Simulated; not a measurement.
The coordinates of a crystal:

```
Zn O
1.0
     3.27948    0.00000    0.00000
    -1.63974    2.84011    0.00000
     0.00000    0.00000   31.75878
Zn O
12 12
Direct
  0.66667 0.33333 0.30170
  0.66667 0.33333 0.13504
  0.33333 0.66667 0.05170
  0.33333 0.66667 0.21837
  0.33333 0.66667 0.63504
  0.33333 0.66667 0.46837
  0.00000 0.00000 0.38504
  0.00000 0.00000 0.55170
  0.00000 0.00000 0.96837
  0.00000 0.00000 0.80170
  0.66667 0.33333 0.71837
  0.66667 0.33333 0.88504
  0.66667 0.33333 0.03155
  0.66667 0.33333 0.19822
  0.33333 0.66667 0.11489
  0.33333 0.66667 0.28155
  0.33333 0.66667 0.36489
  0.33333 0.66667 0.53155
  0.00000 0.00000 0.44822
  0.00000 0.00000 0.61489
  0.00000 0.00000 0.69822
  0.00000 0.00000 0.86489
  0.66667 0.33333 0.78155
  0.66667 0.33333 0.94822
```

Say what kind of structure these coordinates give.

This is ZnO. It is rhombohedral (trigonal R), space group R3m (No. 160). Counting shared atoms by their share gives 12 Zn, 12 O, or 24 atoms. Counting atoms within bonding range gives coordination numbers of Zn 3 to 4 (mean 3.8) and O 3 to 4 (mean 3.8). The contacts within bonding distance build ZnO layers parallel to (001).

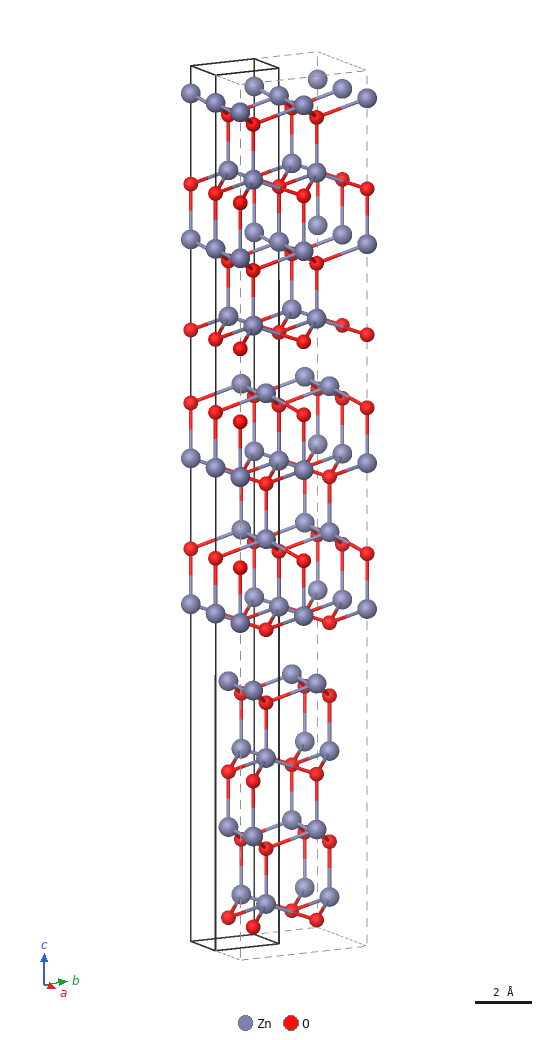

Drawn in the ball-and-stick manner and seen slightly off an axis. Shown are 2×2×1 repeats of the conventional unit cell, one of them outlined in solid lines.

Its origin is a measured structure from the Crystallography Open Database. The cell was then strained or its atoms displaced on purpose. It was run through an electronic-structure code as a DFT input.

A run of the PBE single point behind this (8 atoms in its input) took 13 s on 2 threads of Arm Neoverse V2, with a peak memory of 0.48 GiB. The command was `dft run input.yaml --threads 2 --pin off --max-ram 5120MiB --backend cpu --events-out ev --progress --plain --runs-dir out`. The host was shared with other jobs. The program was a development build.
